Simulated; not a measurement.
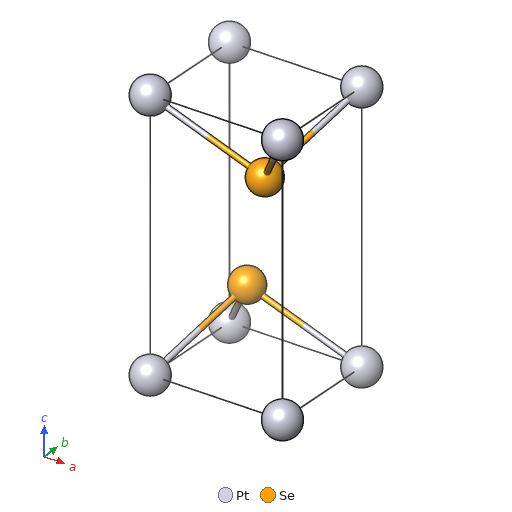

System: PtSe₂, space group P-3m1 (No. 164). The picture shows the conventional cell.

Structure:
```xyz
3
Lattice="3.7240 0.0000 0.0000 -1.8620 3.2251 0.0000 0.0000 0.0000 5.0620" Properties=species:S:1:pos:R:3 pbc="T T T"
Pt    0.0000    0.0000    0.0000
Se    1.8620    1.0750    3.7965
Se    0.0000    2.1501    1.2655
```

How it was computed, with an electronic-structure code: plane-wave DFT, no spin polarisation; energies at scaled volumes of the given cell, shape and fractions fixed, counted from the fit's minimum, third-order Birch-Murnaghan fit. Level: LDA.

k mesh 8×8×5; occupations Fermi–Dirac; smearing width 0.05 eV; potentials built-in PAW; wave cutoff 420 eV; density cutoff 1680 eV.

What does the calculation give for the energy and pressure against volume? The volume takes the values 19.05, 19.45, 19.86, 20.27, 20.67, 21.08, 21.48 Å³/atom.

A third-order Birch–Murnaghan fit gives V0 = 20.19 Å³/atom, B0 = 135 GPa and B′ = 4.8. The energy is 30.55 meV/atom at volume 19.05 Å³/atom and 30.67 meV/atom at 21.48 Å³/atom; the lowest computed point is at volume 20.27 Å³/atom (0.11 meV/atom), in a single well. The pressure falls from 9.06 GPa at volume 19.05 Å³/atom to −7.18 GPa at 21.48 Å³/atom, and changes sign near 20.20 Å³/atom.

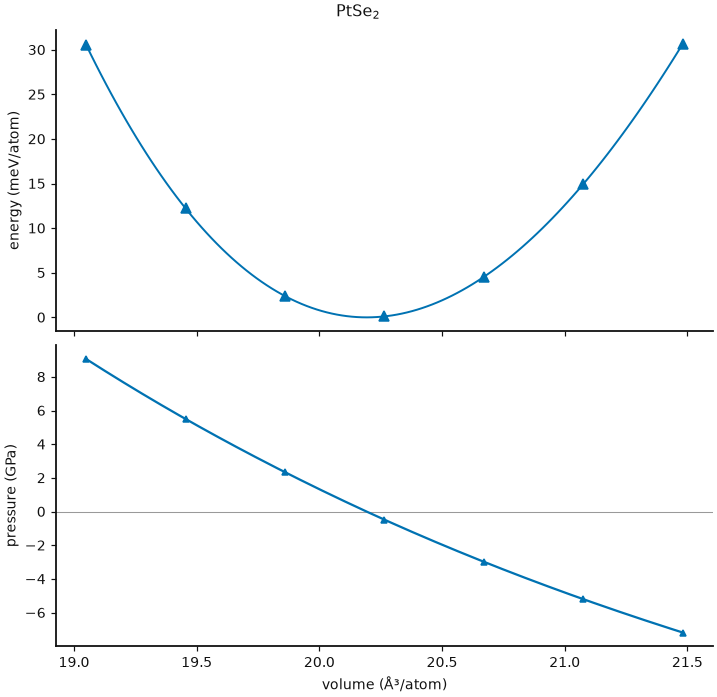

Note: spin-orbit coupling left out, heavy elements; the atomic fractions, and in a volume scan the shape, are frozen while scaling, which makes layered, chain and framework solids too stiff.

The LDA equation of state behind this (3 atoms in its input) took 12 s (wall time) on 2 threads of Intel Xeon at 2.6 GHz (Ice Lake). The host was shared with other jobs. The program was a development build.
